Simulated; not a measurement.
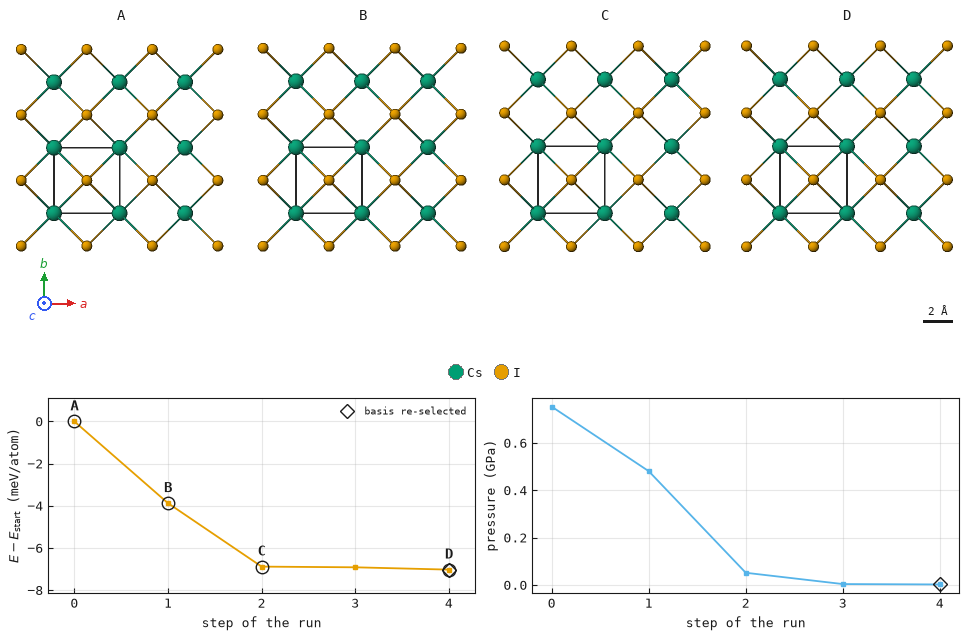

Frames of a relaxation of solid CsI (set up in Pm-3m), marked on the history of the run. The picture is a ball-and-stick view of the cell of the calculation, repeated 2 × 2 × 1 with one cell outlined, seen along the c axis.

Computed with DFT PBE, scalar-relativistic, plane waves, PAW.

Input
```yaml
crystal:
  lattice:
    - [4.5667, 0.0, 0.0]
    - [0.0, 4.5667, 0.0]
    - [0.0, 0.0, 4.5667]
  atoms:
    - { symbol: Cs, position: [0.0, 0.0, 0.0] }
    - { symbol: I, position: [0.5, 0.5, 0.5] }
basis:
  ecutwfc: 420
kpoints:
  mp_grid: { grid: [6, 6, 6] }
hamiltonian:
  xc: pbe
scf:
  occupations: { method: gaussian, width: 0.02 }
output:
  forces: true
  stress: true
  eigenvalues: true
  write_density: true
  write_potential: true
  elf: true
  volumetric_format: npy
relax:
  adjacent_minimum: "off"
  f_tol: 0.005
  max_steps: 80
  cell: { stress_tol: 0.05 }
```

Run as
```bash
dft run input.yaml --threads 1 --pin off --max-ram 2560MiB --backend cpu --events-out ev --progress --plain --runs-dir out
```

Question: Describe the path.

Answer: No atom moves by more than 0.005 Å relative to the cell. The drawn cell changes as follows: a = b = c 4.567 → 4.666 Å (+2.2 %); the volume changes by +6.7 %. Near-neighbour distances that change, for instance: Cs1–I2 3.955 → 4.041 Å. The space group stays Pm-3m (No. 221). After 3 accepted moves (4 points after the start) the energy has fallen by 7.0 meV per atom. All forces vanish by symmetry, so only the cell relaxes. Pressure: 0.75 GPa at the start and 0.00 GPa at the end. The SCF was repeated once at an unchanged geometry on a basis and grid sized afresh for the cell, which shifted the energy by 0.1 meV per atom at most. Cost: 9.4 s on 1 thread of Arm Neoverse V2 (shared host), peak memory 0.36 GiB. Energy changes below include the shifts from bases selected anew. From step 0 to 1: volume +2.1 %, energy −3.9 meV per atom. From step 1 to 2: volume +3.9 %, energy −3.0 meV per atom. From step 2 to 4: volume +0.5 %, energy −0.1 meV per atom.

```json
{"step": "0", "E − E(0), meV/atom": "0.00", "pressure, GPa": "0.75", "volume, Å³/atom": "47.619", "note": ""}
{"step": "1", "E − E(0), meV/atom": "-3.87", "pressure, GPa": "0.48", "volume, Å³/atom": "48.640", "note": ""}
{"step": "2", "E − E(0), meV/atom": "-6.88", "pressure, GPa": "0.05", "volume, Å³/atom": "50.552", "note": ""}
{"step": "3", "E − E(0), meV/atom": "-6.91", "pressure, GPa": "0.00", "volume, Å³/atom": "50.793", "note": ""}
{"step": "4", "E − E(0), meV/atom": "-7.02", "pressure, GPa": "0.00", "volume, Å³/atom": "50.793", "note": "same geometry, new basis"}
```
